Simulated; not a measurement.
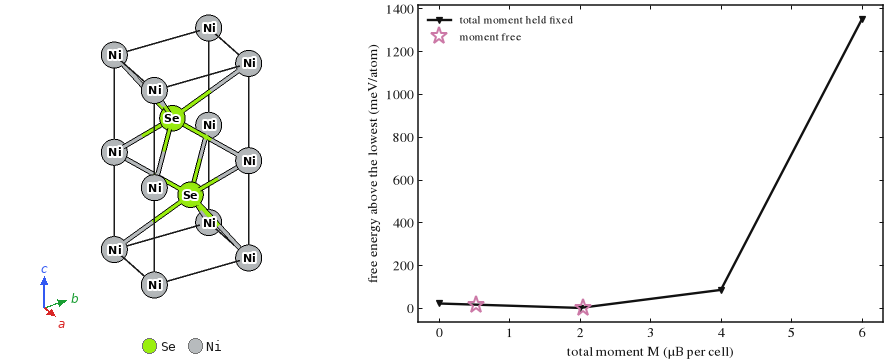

Beside the plot: the structure in its conventional cell.

Fixed-spin-moment scan.
The run: NiSe (P6_3/mmc, 4 atoms in the cell), by DFT, PBEsol+U, PAW, plane waves, scalar-relativistic; cutoff 420 eV, 6×6×4 k-mesh, Fermi–Dirac smearing of 0.02 eV, collinear spins, U = 5.2 eV on Ni d.

**Which total moment is preferred in this cell?**

Among the held moments the energy is lowest at M = 2 μB. The best free run ends at M = 2.0 μB, at or below every held value. Antiparallel orders weren't tried, and these are the states found from these starts; lower ones may exist.

**How far does the point at M = 0 lie above the minimum?**

About 21 meV/atom. That run is non-magnetic, so this is the energy of forming the moments, not the difference to an antiparallel order, which the scan doesn't reach.

Timing: 6 timed runs behind this (inputs of 4 atoms) needed 4.8 to 12 s of wall time each (median 11 s), on 2 threads of AMD EPYC (Zen 3). The hosts were shared, and the program was a development build.
